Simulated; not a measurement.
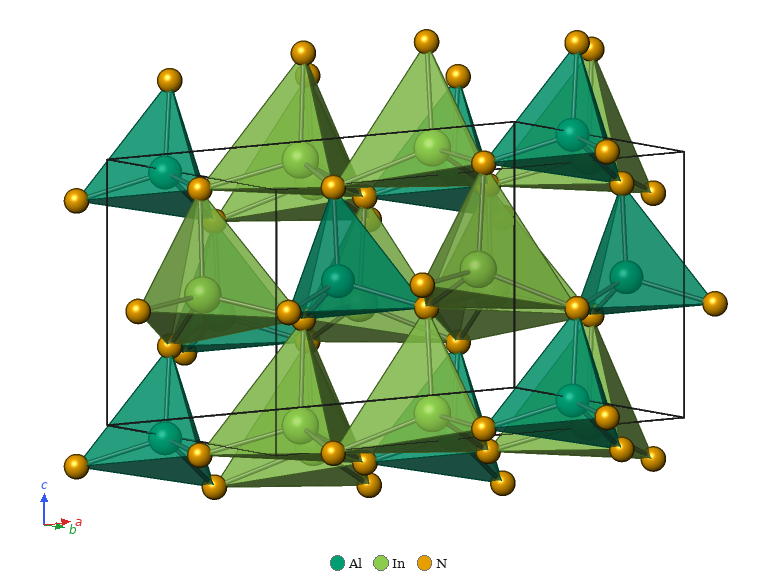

An orthographic polyhedral view of the structure, from a general direction. The lines enclose the conventional unit cell; boundary atoms appear with their images. A few atoms beyond the faces are included.

In words:

- Formula: AlIn$_{2}$N$_{3}$.
- Space group: Cmc2_1 (No. 36). Lattice: base-centred orthorhombic.
- Content of the cell: 4 Al, 8 In, 12 N (Z = 4).
- The polyhedra are AlN4 tetrahedra and InN4 tetrahedra; they share corners.
- The Al atoms are each bonded to four N in a tetrahedral arrangement. Each In atom has four N in a tetrahedral arrangement around it. N takes two kinds of site: 8b with three In and one Al in a distorted tetrahedral arrangement; 4a with two Al and two In in a distorted tetrahedral arrangement.
- The bonds build a three-dimensional framework.

The structure comes from a structure listed in the Materials Project. It is drawn as it came out of a relaxation with the program, DFT r2SCAN, scalar-relativistic, plane waves, PAW.

Timing: a run of the r2SCAN cell relaxation behind this (12 atoms in its input) took 6.4 min of wall time on 2 threads of AMD EPYC 7R43 (Zen 3), with a peak memory of 1.1 GiB. The host was shared, and the program was a development build.
